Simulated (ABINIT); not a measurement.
# NiO2 (R-3m) in ABINIT: single point with PBE

Aim: the single point of NiO2 with PBE.

Everything below comes from runs of ABINIT 10.8.3 (patched build). Logs are shortened: lines on timing, memory, paths and dates and some standing lists are left out, and cuts for length are marked. The log counts tension as positive stress, the text compression.

**1. Starting point**

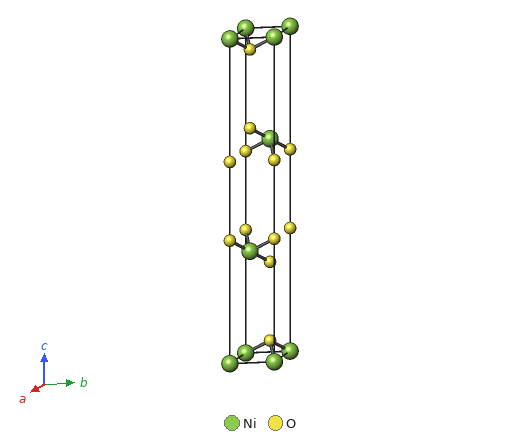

The structure, seen slightly off an axis (nickel green, oxygen yellow).

The cell comes from a database or a generator and needn't be the stable form of this composition.

**2. Single point, PBE, collinear spin, ferromagnetic start**

File run.abi:

```
# Pseudopotentials
pp_dirpath "./"
pseudos "Ni.GGA_PBE-JTH.xml, O.GGA_PBE-JTH.xml"

# Structure
acell 3*1.0
rprim
     2.6496396077     1.5297701407    13.1795070011
    -2.6496396077     1.5297701407    13.1795070011
     0.0000000000    -3.0595402815    13.1795070011
ntypat 2
znucl 28 8
natom 3
typat 1 2 2
xred
     0.0000000000     0.0000000000     0.0000000000
     0.3787890000     0.3787890000     0.3787890000
     0.6212110000     0.6212110000     0.6212110000

# Plane-wave basis
ecut 41.0
pawecutdg 63.0
pawxcdev 0

# k points
kptopt 1
ngkpt 11 11 11
nshiftk 1
shiftk 0.0 0.0 0.0

# Exchange and correlation
ixc 11

# Bands and occupations
nband 20
occopt 3
tsmear 0.05 eV

# Spin
nsppol 2
spinat
     0.0000000000     0.0000000000     2.5000000000
     0.0000000000     0.0000000000     0.0000000000
     0.0000000000     0.0000000000     0.0000000000

# SCF cycle
nstep 100
tolvrs 1.0e-9

# Output
iomode 3
prtwf 0
prtden 0
prteig 0
prtebands 0
enunit 1
```

Potentials or basis: JTH PAW PBE v2.0.

Command:

```
mpirun --bind-to none -np 4 abinit run.abi > log 2>&1
```

run.abo:

```text
.Version 10.8.3 of ABINIT
 Symmetries : space group R-3 m (#166); Bravais hR (rhombohedral)
================================================================================
 Values of the parameters that define the memory need of the present run
     intxc =       0    ionmov =       0      iscf =      17    lmnmax =      18
     lnmax =       6     mgfft =      80  mpssoang =       3    mqgrid =    3001
     natom =       3  nloc_mem =       2    nspden =       2   nspinor =       1
    nsppol =       2      nsym =      12    n1xccc =       1    ntypat =       2
    occopt =       3   xclevel =       2
       mpw =        4061          nfft =      512000          nkpt =         146
Pmy_natom=         1
 PAW method is used; the additional fine FFT grid is defined by:
   mgfftf=       100    nfftf =   1000000
================================================================================
================================================================================

--------------------------------------------------------------------------------
------------- Echo of variables that govern the present computation ------------
--------------------------------------------------------------------------------
 -outvars: echo values of preprocessed input variables --------
            acell      1.0000000000E+00  1.0000000000E+00  1.0000000000E+00 Bohr
              amu      5.86900000E+01  1.59994000E+01
             ecut      4.10000000E+01 Hartree
           enunit           1
                       outvar_i_n : Printing only first  50 k-points.
              ixc          11
                       outvar_i_n : Printing only first  50 k-points.
         kptrlatt       11    0    0      0   11    0      0    0   11
          kptrlen      5.82920714E+01
            natom           3
            nband          20
            ngfft          80      80      80
          ngfftdg         100     100     100
             nkpt         146
           nspden           2
           nsppol           2
            nstep         100
             nsym          12
           ntypat           2
                       prtocc : prtvol=0, do not print more k-points.
                       1.000000  1.000000  1.000000  1.000000  1.000000  1.000000
                       1.000000  1.000000  1.000000  1.000000  1.000000  1.000000
                       1.000000  1.000000  1.000000  0.000000  0.000000  0.000000
                       0.000000  0.000000
                       1.000000  1.000000  1.000000  1.000000  1.000000  1.000000
                       1.000000  1.000000  1.000000  1.000000  1.000000  1.000000
                       1.000000  1.000000  1.000000  0.000000  0.000000  0.000000
                       0.000000  0.000000
                       1.000000  1.000000  1.000000  1.000000  1.000000  1.000000
                       1.000000  1.000000  1.000000  1.000000  1.000000  1.000000
                       1.000000  1.000000  1.000000  0.000000  0.000000  0.000000
                       0.000000  0.000000
                       1.000000  1.000000  1.000000  1.000000  1.000000  1.000000
                       1.000000  1.000000  1.000000  1.000000  1.000000  1.000000
                       1.000000  1.000000  1.000000  0.000000  0.000000  0.000000
                       0.000000  0.000000
                       1.000000  1.000000  1.000000  1.000000  1.000000  1.000000
[... 168 lines left out ...]
                       1.000000  1.000000  1.000000  1.000000  1.000000  1.000000
[... 217 lines left out ...]
 Fermi (or HOMO) energy (eV) =   0.25601   Average Vxc (eV)=  -7.88895
 Eigenvalues (   eV  ) for nkpt= 146  k points, SPIN UP:
 kpt#   1, nband= 20, wtk=  0.00075, kpt=  0.0000  0.0000  0.0000 (reduced coord)
-104.45764  -64.87970  -64.87970  -64.62035  -19.73267  -17.46766   -5.63822   -5.63822
  -5.62151   -2.34036   -2.34036   -1.59375   -1.29052   -1.29052   -0.51728    2.00833
   2.00833    6.51141   10.01480   10.12247
 prteigrs : prtvol=0 or 1, do not print more k-points.

 Eigenvalues (   eV  ) for nkpt= 146  k points, SPIN DOWN:
 kpt#   1, nband= 20, wtk=  0.00075, kpt=  0.0000  0.0000  0.0000 (reduced coord)
-104.45764  -64.87970  -64.87970  -64.62035  -19.73267  -17.46766   -5.63822   -5.63822
  -5.62151   -2.34036   -2.34036   -1.59375   -1.29052   -1.29052   -0.51728    2.00833
   2.00833    6.51148   10.01480   10.12252
 prteigrs : prtvol=0 or 1, do not print more k-points.

--- !EnergyTerms
iteration_state     : {dtset: 1, }
comment             : Components of total free energy in Hartree
kinetic             :  4.36635304805695E+01
hartree             :  1.49372592822270E+02
xc                  : -1.24715635081254E+01
Ewald energy        : -2.21108955533101E+01
psp_core            :  2.91795752249158E+00
local_psp           : -3.61053722681876E+02
PAW spherical_terms : -3.40939838990123E+00
internal            : -2.03091499307882E+02
'-kT*entropy'       : -1.72731136163062E-08
total_energy        : -2.03091499325155E+02
total_energy_eV     : -5.52640123141217E+03
...

--- !EnergyTermsDC
iteration_state     : {dtset: 1, }
comment             : '"Double-counting" decomposition of free energy'
band_energy         : -2.67675215615803E+01
Ewald energy        : -2.21108955533101E+01
psp_core            :  2.91795752249158E+00
xc_dc               : -1.45630033065104E+02
PAW spherical_terms : -1.15010068137467E+01
internal            : -2.03091499471249E+02
'-kT*entropy'       : -1.72731136163062E-08
total_energy_dc     : -2.03091499488522E+02
total_energy_dc_eV  : -5.52640123585763E+03
...

--- !EnergyTermsWithPAWCore
iteration_state     : {dtset: 1, }
comment             : 'Components of total free energy, including PAW core contributions'
Total energy        : -1.67124325416346E+03
Total energy DC     : -1.67124325432683E+03
Total energy (eV)   : -4.54768457000321E+04
Total energy DC (eV): -4.54768457044775E+04
...

 Cartesian components of stress tensor (hartree/bohr^3)
  sigma(1 1)= -6.58748733E-05  sigma(3 2)=  2.28576370E-14
  sigma(2 2)= -6.58748730E-05  sigma(3 1)=  0.00000000E+00
  sigma(3 3)=  8.25643269E-07  sigma(2 1)=  0.00000000E+00

-Cartesian components of stress tensor (GPa)         [Pressure=  1.2840E+00 GPa]
- sigma(1 1)= -1.93810569E+00  sigma(3 2)=  6.72494899E-10
- sigma(2 2)= -1.93810568E+00  sigma(3 1)=  0.00000000E+00
- sigma(3 3)=  2.42912636E-02  sigma(2 1)=  0.00000000E+00

== END DATASET(S) ==============================================================
================================================================================

 -outvars: echo values of variables after computation  --------
            acell      1.0000000000E+00  1.0000000000E+00  1.0000000000E+00 Bohr
           etotal     -2.0309149949E+02
            fcart      9.0698544914E-20 -0.0000000000E+00 -0.0000000000E+00
                      -3.5325353218E-20 -1.2604039325E-19  2.8222969947E-04
                      -5.5373191695E-20  1.2604039325E-19 -2.8222969947E-04
            rprim      2.6496396077E+00  1.5297701407E+00  1.3179507001E+01
                      -2.6496396077E+00  1.5297701407E+00  1.3179507001E+01
                       0.0000000000E+00 -3.0595402815E+00  1.3179507001E+01
           strten     -6.5874873320E-05 -6.5874872992E-05  8.2564326872E-07
                       2.2857637023E-14  0.0000000000E+00  0.0000000000E+00
           xangst      0.0000000000E+00  0.0000000000E+00  0.0000000000E+00
                      -1.2372240968E-16 -2.0044454952E-11  7.9253584035E+00
                       4.5888620459E-17 -3.2872910982E-11  1.2997525850E+01
             xred      0.0000000000E+00  0.0000000000E+00  0.0000000000E+00
                       3.7878900000E-01  3.7878900000E-01  3.7878900000E-01
                       6.2121100000E-01  6.2121100000E-01  6.2121100000E-01
 Calculation completed.
```

Wall time 19 min (4 MPI ranks of Intel Xeon 6975P-C (Granite Rapids), shared host); peak memory 3.6 GiB.

What came out:

```
Free energy                                           : -5526.4012 eV
Pressure                                              : 1.3 GPa
Largest force                                         : 0.015 eV/Å
Band gap on the k mesh                                : 1.31 eV, indirect (least direct gap 1.57 eV)
Net moment                                            : 0.00 μB per cell
Valence electrons inside the program's atomic spheres : Ni 15.76; O 4.48
```

Forces on the atoms (eV/Å):
```
Ni   0.000  0.000  0.000
O    0.000  0.000  0.015
O    0.000  0.000 -0.015
```

Caveat: the starting moments collapsed, and a magnetic state may lie lower; an odd mesh through Γ misses points on the zone boundary, where band edges often lie.
